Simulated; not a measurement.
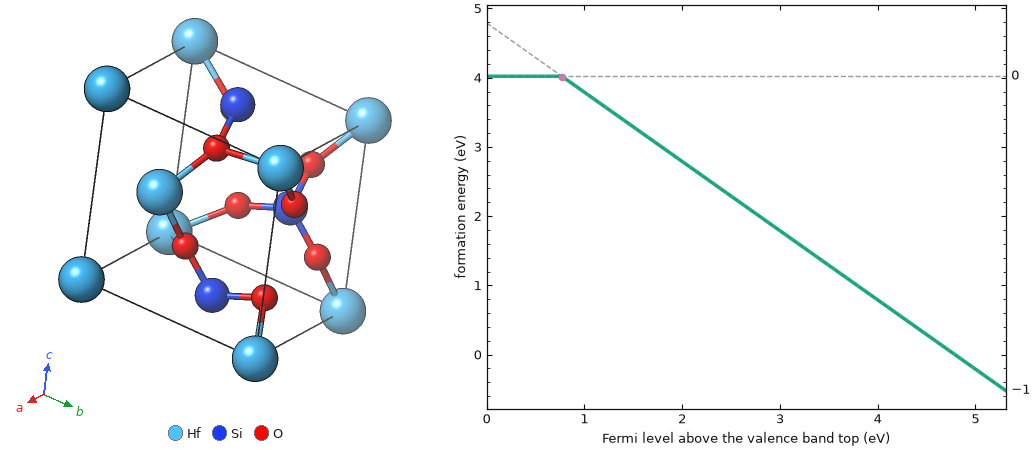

Plotted: formation energy of each charge state against the Fermi level for La on Hf in HfSiO₄. The thick line follows the lowest charge state; the axis spans the host's computed gap. The cell is drawn beside the plot.

Structure:
```
CELL_PARAMETERS angstrom
-3.32250 3.32250 3.00750
3.32250 -3.32250 3.00750
3.32250 3.32250 -3.00750
ATOMIC_POSITIONS crystal
Hf 0.00000 0.00000 0.00000
Hf 0.75000 0.25000 0.50000
Si 0.25000 0.75000 0.50000
Si 0.50000 0.50000 0.00000
O 0.13470 0.31890 0.81580
O 0.06890 0.75310 0.68420
O 0.06890 0.38470 0.31580
O 0.50310 0.31890 0.18420
O 0.68110 0.49690 0.81580
O 0.61530 0.93110 0.68420
O 0.24690 0.93110 0.31580
O 0.68110 0.86530 0.18420
```

Method: plane-wave DFT with PAW datasets, no spin-orbit coupling: charge states of a defect in a supercell, each relaxed, energies with the Fermi level at the host's valence band top, point-charge and alignment terms added, levels over that top; states with a carrier in a band of the host get no energy and no level, and a charge is named only where none of them lies lower; host gap over the whole zone. Level: PBE.

```tsv
setting	value
host atoms in supercell	36
wave cutoff	420 eV
k mesh	2×2×2
k shift	(0, 0, 0) (mesh steps)
xc grid	2
gaussian smearing	0.02 eV
start displacement	0 Å
electrons started on	no chosen atoms
host gap	5.309 eV
```

Question: At which Fermi levels does the stable charge change?

Answer: The stable charge changes at 0.78 eV (0/−1) above the valence band top.

Question: Which charge is stable in p-type, intrinsic and n-type conditions?

Answer: Of the charges run, the lowest is 0 at the valence band top, −1 at mid-gap and −1 at the conduction band bottom, 5.31 eV higher.

Question: What is the formation energy at mid-gap?

Answer: With the Fermi level at mid-gap the formation energy is 2.1 eV against the elements' standard states.

Note: no random start, atoms held to the supercell's symmetry; small supercell.

Wall time of the runs with 36 atoms in the input: PBE single point, 3.3 s; PBE relaxation (2 runs), 21 to 51 s each. They ran on 8 threads of Arm Neoverse V2. Launch command: `dft run input.yaml --threads 8 --pin off --max-ram 16384MiB --backend cpu --events-out ev --progress --plain --runs-dir out`. Each time covers all that its run computed. The machines were shared, so the times are rough. The program was a development build.
